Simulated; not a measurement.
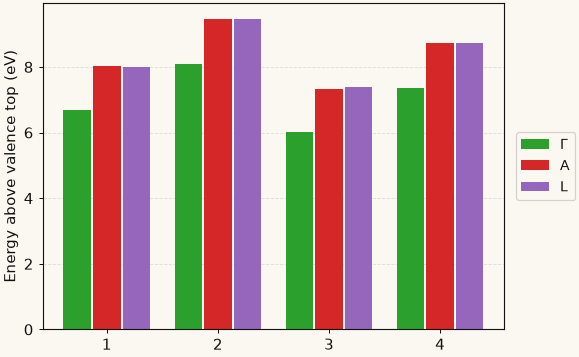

Lowest conduction level at each named k point, counted from the valence-band top at Γ, by several methods on one cell of wurtzite LiCl, space group P6_3mc (No. 186), 4 atoms in the cell, relaxed with r2SCAN; a = 3.894 Å, c = 6.226 Å (hexagonal axes). All runs are without spin-orbit coupling and carry no moments.

Which column is which method? They are PBE0, HSE06, r2SCAN and PBE.

Answer. 1 is r2SCAN; 2 is PBE0; 3 is PBE; 4 is HSE06.

| method | program | Γ (eV) | A (eV) | L (eV) |
| --- | --- | --- | --- | --- |
| PBE | unnamed code | 6.02 | 7.33 | 7.38 |
| r2SCAN | unnamed code | 6.69 | 8.04 | 8.00 |
| HSE06 | unnamed code | 7.35 | 8.72 | 8.74 |
| PBE0 | unnamed code | 8.08 | 9.46 | 9.48 |

Does HSE06 shift these levels rigidly from PBE?

Answer. The shifts are +1.33 eV at Γ, +1.39 eV at A and +1.36 eV at L, and at points that aren't plotted +1.37 eV (M), +1.34 eV (K) and +1.45 eV (H): over the named points that both runs hold, a spread of 0.12 eV on a mean of 1.37 eV, so one shift describes them well.

Settings. PBE: built-in PAW set, 12×12×4 k mesh, 420 eV cutoff, Fermi-Dirac smearing of 0.02 eV. r2SCAN: built-in PAW set, 12×12×4 k mesh, 500 eV cutoff, fixed occupations. HSE06: built-in PAW set, 6×6×4 k mesh, 420 eV cutoff, fixed occupations. PBE0: built-in PAW set, 6×6×4 k mesh, 420 eV cutoff, fixed occupations.

These are four of the 7 methods that were run on this cell. The usual form of LiCl is rocksalt. r2SCAN, HSE06 and PBE0: the PAW data sets were made with another functional. LDA, GGA and most meta-GGA functionals understate gaps.

Wall-clock times with 4 atoms in the input: PBE single point, 4.5 s on 4 threads; r2SCAN single point, 9.7 s on 4 threads; PBE0 single point, 81 s on 2 threads; HSE06 single point, 99 s on 4 threads. They ran on AMD EPYC (Zen 3) or Arm Neoverse V1. Launch command of the longest: `dft run input.yaml --threads 4 --pin off --max-ram 4608MiB --backend cpu --events-out ev --progress --plain --runs-dir out`. Each time covers all that its run computed. The hosts were shared with other jobs. The program was a development build.
